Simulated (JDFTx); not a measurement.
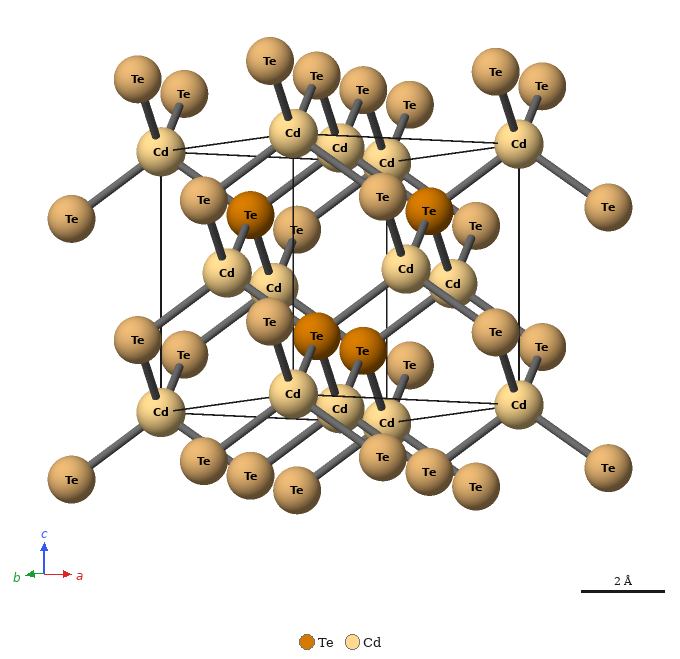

*The input geometry (ball-and-stick view of the cell 4 times as large as that of the calculation, set on its symmetry axes, seen at an oblique angle; neighbours outside the cell are drawn fainter). An atom can appear more than once, as a periodic image.*

Near neighbours in the periodic cell (some may lie outside the picture): Te has 4 Cd at 2.74 Å; Cd has 4 Te at 2.74 Å.

# Single-point calculation at one volume of an equation of state, with input and output: CdTe

- system: CdTe (F-43m, 2 atoms in the cell)
- method: Kohn-Sham DFT of a periodic cell, LDA, PseudoDojo-SR-LDA-0.4.1-standard, no spin polarisation (JDFTx 1.7.0 (patched build))

The structure derives from an entry of the Crystallography Open Database. It belongs to a series of runs on one base structure; here: volume scaled by 0.96.

**Log**
```
*************** JDFTx 1.7.0 (patched build) ***************

Input parsed successfully to the following command list (including defaults):

basis kpoint-dependent
coords-type Lattice
core-overlap-check vector
coulomb-interaction Periodic
davidson-band-ratio 1.1
dump End Forces ElecDensity KEdensity Dtot BandEigs EigStats Ecomponents Stress Kpoints
dump-name run.$VAR
elec-cutoff 51 408
elec-eigen-algo Davidson
elec-ex-corr lda-PW
elec-n-bands 25 1
elec-smearing Fermi 0.00183747
electronic-minimize  \
	dirUpdateScheme      FletcherReeves \
	linminMethod         DirUpdateRecommended \
	nIterations          30 \
	history              15 \
	knormThreshold       0 \
	maxThreshold         no \
	energyDiffThreshold  1e-07 \
	nEnergyDiff          2 \
	convergeAll          no \
	alphaTstart          1 \
	alphaTmin            1e-10 \
	updateTestStepSize   yes \
	alphaTreduceFactor   0.1 \
	alphaTincreaseFactor 3 \
	nAlphaAdjustMax      3 \
	wolfeEnergy          0.0001 \
	wolfeGradient        0.9 \
	abortOnFailedStep    no \
	fdTest               no
electronic-scf  \
	nIterations	100 \
	energyDiffThreshold	1e-09 \
	residualThreshold	1e-07 \
	mixFraction	0.5 \
	qMetric	0.8 \
	history	10 \
	nEigSteps	2 \
	eigDiffThreshold	1e-08 \
	mixedVariable	Density \
	qKerker	0.8 \
	qKappa	-1 \
	verbose	no \
	mixFractionMag	1.5
exchange-regularization WignerSeitzTruncated
fluid None
fluid-ex-corr lda-TF lda-PZ
fluid-gummel-loop 10 1.000000e-05
fluid-minimize  \
	dirUpdateScheme      PolakRibiere \
	linminMethod         DirUpdateRecommended \
	nIterations          100 \
	history              15 \
	knormThreshold       0 \
	maxThreshold         no \
	energyDiffThreshold  0 \
	nEnergyDiff          2 \
	convergeAll          no \
	alphaTstart          1 \
	alphaTmin            1e-10 \
	updateTestStepSize   yes \
	alphaTreduceFactor   0.1 \
	alphaTincreaseFactor 3 \
	nAlphaAdjustMax      3 \
	wolfeEnergy          0.0001 \
	wolfeGradient        0.9 \
	abortOnFailedStep    no \
	fdTest               no
fluid-solvent H2O 55.338 ScalarEOS \
	epsBulk 78.4 \
	pMol 0.92466 \
	epsInf 1.77 \
	Pvap 1.06736e-10 \
	sigmaBulk 4.62e-05 \
	Rvdw 2.61727 \
	Res 1.42 \
	tauNuc 343133 \
	poleEl 15 7 1
forces-output-coords Cartesian
ion Te   0.750000000000000   0.750000000000000   0.750000000000000 1
ion Cd   0.000000000000000   0.000000000000000   0.000000000000000 1
ion-species pseudo/Te.upf
ion-species pseudo/Cd.upf
ion-width 0
ionic-minimize  \
	dirUpdateScheme      L-BFGS \
	linminMethod         DirUpdateRecommended \
	nIterations          0 \
	history              15 \
	knormThreshold       0.0001 \
	maxThreshold         no \
	energyDiffThreshold  1e-06 \
	nEnergyDiff          2 \
	convergeAll          no \
	alphaTstart          1 \
	alphaTmin            1e-10 \
	updateTestStepSize   yes \
	alphaTreduceFactor   0.1 \
	alphaTincreaseFactor 3 \
	nAlphaAdjustMax      3 \
	wolfeEnergy          0.0001 \
	wolfeGradient        0.9 \
	abortOnFailedStep    no \
	fdTest               no
kpoint   0.000000000000   0.000000000000   0.000000000000  1.00000000000000
kpoint-folding 7 7 7
latt-move-scale 1 1 1
latt-scale 1 1 1
lattice Face-Centered Cubic 11.9494
lattice-minimize  \
	dirUpdateScheme      L-BFGS \
	linminMethod         DirUpdateRecommended \
	nIterations          0 \
	history              15 \
	knormThreshold       0 \
	maxThreshold         no \
	energyDiffThreshold  1e-06 \
	nEnergyDiff          2 \
	convergeAll          no \
	alphaTstart          1 \
	alphaTmin            1e-10 \
	updateTestStepSize   yes \
	alphaTreduceFactor   0.1 \
	alphaTincreaseFactor 3 \
	nAlphaAdjustMax      3 \
	wolfeEnergy          0.0001 \
	wolfeGradient        0.9 \
	abortOnFailedStep    no \
	fdTest               no
lcao-params -1 1e-06 0.00183747
pcm-variant GLSSA13
perturb-minimize  \
	nIterations            0 \
	algorithm              MINRES \
	residualTol            0.0001 \
	residualDiffThreshold  0.0001 \
	CGBypass               no \
	recomputeResidual      no
spintype no-spin
subspace-rotation-factor 1 yes
symmetries automatic
symmetry-threshold 0.0001

---------- Setting up symmetries ----------

Found 48 point-group symmetries of the bravais lattice
Found 24 space-group symmetries with basis
Applied RMS atom displacement 0 bohrs to make symmetries exact.

---------- Initializing the Grid ----------
R =
[            0      5.97472      5.97472  ]
[      5.97472            0      5.97472  ]
[      5.97472      5.97472            0  ]
unit cell volume = 426.562
G =
[  -0.525815   0.525815   0.525815  ]
[   0.525815  -0.525815   0.525815  ]
[   0.525815   0.525815  -0.525815  ]
Minimum fftbox size, Smin = [  80  80  80  ]
Chosen fftbox size, S = [  80  80  80  ]

---------- Initializing tighter grid for wavefunction operations ----------
R =
[            0      5.97472      5.97472  ]
[      5.97472            0      5.97472  ]
[      5.97472      5.97472            0  ]
unit cell volume = 426.562
G =
[  -0.525815   0.525815   0.525815  ]
[   0.525815  -0.525815   0.525815  ]
[   0.525815   0.525815  -0.525815  ]
Minimum fftbox size, Smin = [  56  56  56  ]
Chosen fftbox size, S = [  56  56  56  ]

---------- Exchange Correlation functional ----------
Initalized Slater LDA exchange.
Initalized Perdew-Wang LDA correlation.

---------- Setting up pseudopotentials ----------
Width of ionic core gaussian charges (only for fluid interactions / plotting) set to 0

Reading pseudopotential file 'pseudo/Te.upf':
  'Te' pseudopotential, 'SLA  PW   NOGX NOGC' functional
  Generated using ONCVPSP code by D. R. Hamann
  16 valence electrons, 3 orbitals, 6 projectors, 1001 radial grid points, with lMax = 2
    4D    l: 2   occupation: 10.0   eigenvalue: -1.532468
    5S    l: 0   occupation:  2.0   eigenvalue: -0.564382
    5P    l: 1   occupation:  4.0   eigenvalue: -0.224579
  Core radius for overlap checks: 2.04 bohrs.

Reading pseudopotential file 'pseudo/Cd.upf':
  'Cd' pseudopotential, 'SLA  PW   NOGX NOGC' functional
  Generated using ONCVPSP code by D. R. Hamann
  20 valence electrons, 4 orbitals, 6 projectors, 1001 radial grid points, with lMax = 2
    4S    l: 0   occupation:  2.0   eigenvalue: -3.889722
    4P    l: 1   occupation:  6.0   eigenvalue: -2.461797
    4D    l: 2   occupation: 10.0   eigenvalue: -0.437264
    5S    l: 0   occupation:  2.0   eigenvalue: -0.218845
  Core radius for overlap checks: 1.32 bohrs.

Initialized 2 species with 2 total atoms.

Folded 1 k-points by 7x7x7 to 343 k-points.

---------- Setting up k-points, bands, fillings ----------
Adding inversion symmetry to k-mesh for non-inversion-symmetric unit cell.
Reduced to 20 k-points under symmetry.
Computing the number of bands and number of electrons
Calculating initial fillings.
nElectrons:  36.000000   nBands: 25   nStates: 20

----- Setting up reduced wavefunction bases (one per k-point) -----
average nbasis = 7420.615 , ideal nbasis = 7420.466

---------- Setting up ewald sum ----------
Optimum gaussian width for ewald sums = 2.713613 bohr.
Real space sum over 1331 unit cells with max indices [  5  5  5  ]
Reciprocal space sum over 2197 terms with max indices [  6  6  6  ]

---------- Allocating electronic variables ----------
Initializing wave functions:  linear combination of atomic orbitals
Note: number of bands (25) exceeds available atomic orbitals (19)
Te pseudo-atom occupations:   s ( 2 )  p ( 4 )  d ( 10 )
Cd pseudo-atom occupations:   s ( 2 2 )  p ( 6 )  d ( 10 )
	FillingsUpdate:  mu: +0.351654042  nElectrons: 36.000000
LCAOMinimize: Iter:   0  F: -261.5360039456701315  |grad|_K:  1.892e-03  alpha:  1.000e+00
	FillingsUpdate:  mu: +0.340781524  nElectrons: 36.000000
LCAOMinimize: Iter:   1  F: -261.5503769326044790  |grad|_K:  5.431e-05  alpha:  6.397e-01  linmin:  9.986e-03  cgtest: -9.839e-02
	FillingsUpdate:  mu: +0.340545689  nElectrons: 36.000000
LCAOMinimize: Iter:   2  F: -261.5503924479273223  |grad|_K:  7.639e-06  alpha:  8.477e-01  linmin:  5.842e-03  cgtest:  6.726e-02
	FillingsUpdate:  mu: +0.340593534  nElectrons: 36.000000
LCAOMinimize: Iter:   3  F: -261.5503926984794703  |grad|_K:  1.116e-06  alpha:  6.890e-01  linmin: -6.633e-05  cgtest:  2.293e-02
	FillingsUpdate:  mu: +0.340597529  nElectrons: 36.000000
LCAOMinimize: Iter:   4  F: -261.5503927047126922  |grad|_K:  5.166e-08  alpha:  8.001e-01  linmin: -5.513e-03  cgtest:  2.557e-02
LCAOMinimize: Converged (|Delta F|<1.000000e-06 for 2 iters).

-------- Electronic minimization -----------
Will mix electronic density at each iteration.
	FillingsUpdate:  mu: +0.340597529  nElectrons: 36.000000
	FillingsUpdate:  mu: +0.332911076  nElectrons: 36.000000
SCF: Cycle:  0   F: -261.623068387965304   dF: -7.268e-02   |Residual|: 8.917e-02   |deigs|: 1.315e-01
	FillingsUpdate:  mu: +0.326929121  nElectrons: 36.000000
SCF: Cycle:  1   F: -261.636370740195446   dF: -1.330e-02   |Residual|: 3.855e-02   |deigs|: 2.082e-02
	FillingsUpdate:  mu: +0.323707474  nElectrons: 36.000000
SCF: Cycle:  2   F: -261.638323056654144   dF: -1.952e-03   |Residual|: 6.369e-03   |deigs|: 1.065e-02
	FillingsUpdate:  mu: +0.324067838  nElectrons: 36.000000
SCF: Cycle:  3   F: -261.638338575063585   dF: -1.552e-05   |Residual|: 2.708e-03   |deigs|: 6.621e-04
	FillingsUpdate:  mu: +0.324460082  nElectrons: 36.000000
SCF: Cycle:  4   F: -261.638343957253483   dF: -5.382e-06   |Residual|: 6.923e-04   |deigs|: 7.305e-04
	FillingsUpdate:  mu: +0.324469243  nElectrons: 36.000000
SCF: Cycle:  5   F: -261.638344912480648   dF: -9.552e-07   |Residual|: 2.924e-04   |deigs|: 1.363e-04
	FillingsUpdate:  mu: +0.324527405  nElectrons: 36.000000
SCF: Cycle:  6   F: -261.638345348925043   dF: -4.364e-07   |Residual|: 1.000e-04   |deigs|: 8.020e-05
	FillingsUpdate:  mu: +0.324522596  nElectrons: 36.000000
SCF: Cycle:  7   F: -261.638345479024849   dF: -1.301e-07   |Residual|: 5.521e-05   |deigs|: 2.233e-05
	FillingsUpdate:  mu: +0.324526563  nElectrons: 36.000000
SCF: Cycle:  8   F: -261.638345523533758   dF: -4.451e-08   |Residual|: 1.150e-05   |deigs|: 1.836e-05
	FillingsUpdate:  mu: +0.324525105  nElectrons: 36.000000
SCF: Cycle:  9   F: -261.638345540477303   dF: -1.694e-08   |Residual|: 1.128e-05   |deigs|: 1.727e-05
	FillingsUpdate:  mu: +0.324524632  nElectrons: 36.000000
SCF: Cycle: 10   F: -261.638345547335007   dF: -6.858e-09   |Residual|: 2.987e-06   |deigs|: 1.486e-05
	FillingsUpdate:  mu: +0.324524712  nElectrons: 36.000000
SCF: Cycle: 11   F: -261.638345550259885   dF: -2.925e-09   |Residual|: 3.250e-06   |deigs|: 1.458e-05
	FillingsUpdate:  mu: +0.324524771  nElectrons: 36.000000
SCF: Cycle: 12   F: -261.638345551536247   dF: -1.276e-09   |Residual|: 2.362e-06   |deigs|: 1.400e-05
	FillingsUpdate:  mu: +0.324524747  nElectrons: 36.000000
SCF: Cycle: 13   F: -261.638345552102919   dF: -5.667e-10   |Residual|: 2.821e-06   |deigs|: 1.341e-05
	FillingsUpdate:  mu: +0.324524741  nElectrons: 36.000000
SCF: Cycle: 14   F: -261.638345552402029   dF: -2.991e-10   |Residual|: 3.830e-06   |deigs|: 1.288e-05
SCF: Converged (|Delta E|<1.000000e-09 for 2 iters).

Setting wave functions to eigenvectors of Hamiltonian

# Stress tensor in Cartesian coordinates [Eh/a0^3]:
[ -7.17463e-05            0            0  ]
[            0 -7.17463e-05            0  ]
[            0            0 -7.17463e-05  ]

# Ionic positions in lattice coordinates:
ion Te   0.750000000000000   0.750000000000000   0.750000000000000 1
ion Cd   0.000000000000000   0.000000000000000   0.000000000000000 1

# Forces in Cartesian coordinates:
force Te   0.000000000000000  -0.000000000000000  -0.000000000000000 1
force Cd   0.000000000000000   0.000000000000000  -0.000000000000000 1

# Energy components:
   Eewald =     -147.3253361924613500
       EH =       92.3752698903676048
     Eloc =     -269.7440882973438079
      Enl =      -24.9956833527954245
      Exc =      -48.3520156000707075
 Exc_core =       18.3059105351275591
       KE =      118.0975976782549424
-------------------------------------
     Etot =     -261.6383453389211695
       TS =        0.0000002134808365
-------------------------------------
        F =     -261.6383455524020292

IonicMinimize: Iter:   0  F: -261.638345552402029  |grad|_K:        nan
IonicMinimize: None of the convergence criteria satisfied after 0 iterations.

#--- Lowdin population analysis ---
# oxidation-state Te -0.912
# oxidation-state Cd +1.141

Dumping 'run.eigStats' ...
	eMin: -3.442214 at state 1 ( [ +0.000000 +0.000000 +0.142857 ] spin 0 )
	HOMO: +0.309925 at state 0 ( [ +0.000000 +0.000000 +0.000000 ] spin 0 )
	mu  : +0.324525
	LUMO: +0.336933 at state 0 ( [ +0.000000 +0.000000 +0.000000 ] spin 0 )
	eMax: +0.772630 at state 14 ( [ +0.000000 +0.428571 +0.428571 ] spin 0 )
	HOMO-LUMO gap: +0.027007
	Optical gap  : +0.027007 at state 0 ( [ +0.000000 +0.000000 +0.000000 ] spin 0 )
Done!
```

This output came from the following input.

**Input**
```
lattice Face-Centered Cubic 11.9494332490
coords-type Lattice
ion Te     0.7500000000     0.7500000000     0.7500000000 1
ion Cd     0.0000000000     0.0000000000     0.0000000000 1

ion-species pseudo/Te.upf
ion-species pseudo/Cd.upf
elec-cutoff 51 408
elec-ex-corr lda-PW
kpoint-folding 7 7 7
elec-smearing Fermi 0.0018374661
elec-n-bands 25
electronic-SCF nIterations 100 energyDiffThreshold 1e-09
electronic-minimize nIterations 30 energyDiffThreshold 1e-7
forces-output-coords Cartesian

dump-name run.$VAR
dump End Ecomponents EigStats BandEigs Kpoints Forces Stress ElecDensity Dtot KEdensity
```

Command:
```bash
jdftx -c 1 -i CdTe.in -o CdTe.out
```

**Summary**

- outcome: converged
- space group (tolerance 0.01 Å): F-43m (216)
- electrons treated: 36
- free energy: −7119.5421 eV
- gap on the k-point mesh: 0.73 eV
- pressure: 2.11 GPa
- largest force (length of the vector): under 0.001 eV/Å
- hardware: 1 thread of Arm Neoverse V2, 24 GiB of memory available, shared host
- wall time: 2.9 min
- peak memory: 0.26 GiB
